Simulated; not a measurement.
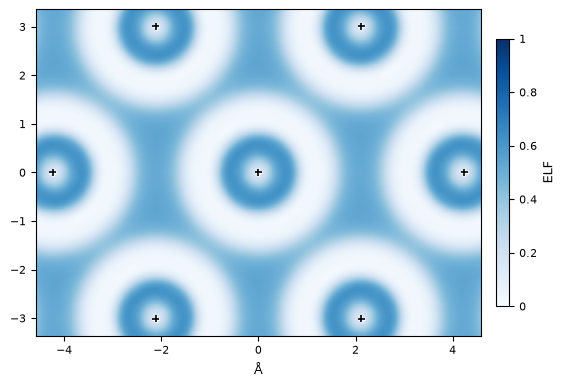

The ELF on a plane through atoms (crosses mark nuclei in the plane).

Computed with DFT, PBE, PAW with the program's default frozen-core files, scalar-relativistic.

Candidates:
A. SiO₂, a = 5.88 Å, b = 5.94 Å, c = 2.67 Å, α = 90.00°, β = 90.81°, γ = 90.00°. Space group C2/m; changed on purpose from its base cell (equal xy, yz and zx shear strains of -1 %, PAW files); computed pressure about 11 GPa in this cell.
B. Sn, a = 3.18 Å, b = 3.18 Å, c = 5.89 Å, α = 90.00°, β = 90.00°, γ = 90.00°. Space group I4/mmm; changed on purpose from its base cell (zz strain of +1 %, PAW files).
C. Na, a = 4.24 Å, b = 4.24 Å, c = 4.28 Å, α = 90.00°, β = 90.00°, γ = 90.00°. Space group I4/mmm; changed on purpose from its base cell (zz strain of +1 %, PAW files); computed without spin polarisation.

Which system is this?

Answer. Candidate C: Na on the (101̄) plane of the conventional cell, which holds Na. Na–Na (3.68 Å): the ELF is about 0.40 at the midpoint.

Run times: 3 timed runs behind this took 3.5 to 14 s of wall time each, on 1 to 2 threads of Arm Neoverse V1 or Arm Neoverse V2. The hosts were shared with other jobs. The program was a development build.
